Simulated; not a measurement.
```
CELL_PARAMETERS angstrom
5.43730 0.00000 0.00000
0.00000 5.43730 0.00000
0.00000 0.00000 5.43730
ATOMIC_POSITIONS crystal
Ce 0.00000 0.00000 0.00000
Ce 0.50000 0.50000 0.00000
Ce 0.50000 0.00000 0.50000
Ce 0.00000 0.50000 0.50000
O 0.25000 0.25000 0.25000
O 0.75000 0.75000 0.25000
O 0.75000 0.25000 0.75000
O 0.25000 0.75000 0.75000
O 0.75000 0.25000 0.25000
O 0.25000 0.75000 0.25000
O 0.25000 0.25000 0.75000
O 0.75000 0.75000 0.75000
```

Space group Fm-3m; a cell that goes back to a database of computed crystals (as listed there, or changed since), not necessarily the ambient phase; started from the database structure prototype, which need not be the ambient phase; computed pressure about −5 GPa in this cell; computed without spin polarisation.

Method: DFT, HSE06, plane waves, PAW.

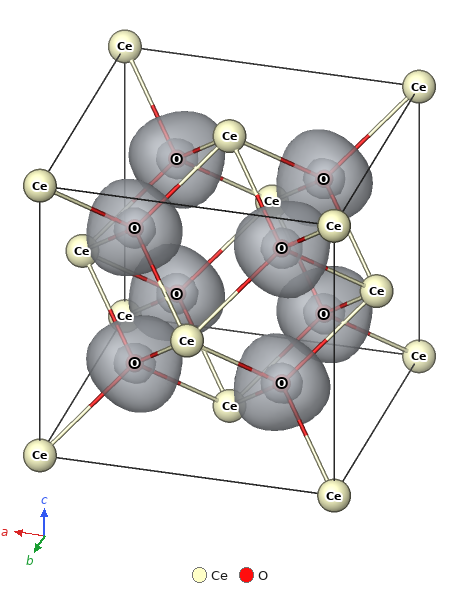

CeO₂. Isosurface of the electron localisation function at 0.7 (grey), seen at an oblique angle. Only the valence region is drawn (cores and ρ < 0.01 e/Å³ removed). Sticks mark near contacts.

> Where are the electrons localised?

The ELF exceeds this value in eight regions wrapped around O (the valence shell of each), counted in one cell of 12 atoms. Any copies at cell faces, edges or corners count once. Along the contacts the grid gives the following. Ce–O (2.35 Å): the ELF peaks at about 0.85 in the valence shell of O, 0.6 Å from its nucleus, and drops to about 0.20 between the two atoms (no localised pair shows between them).

Cost: the HSE06 single point behind this (3 atoms in its input) took 22 s (wall time) on 4 threads of AMD EPYC 9R45 (Zen 5), with a peak memory of 1.3 GiB. Command: `dft run input.yaml --threads 4 --pin off --max-ram 7372MiB --backend cpu --events-out ev --progress --plain --runs-dir out`. The host was shared, so the time is rough. The program was a development build.
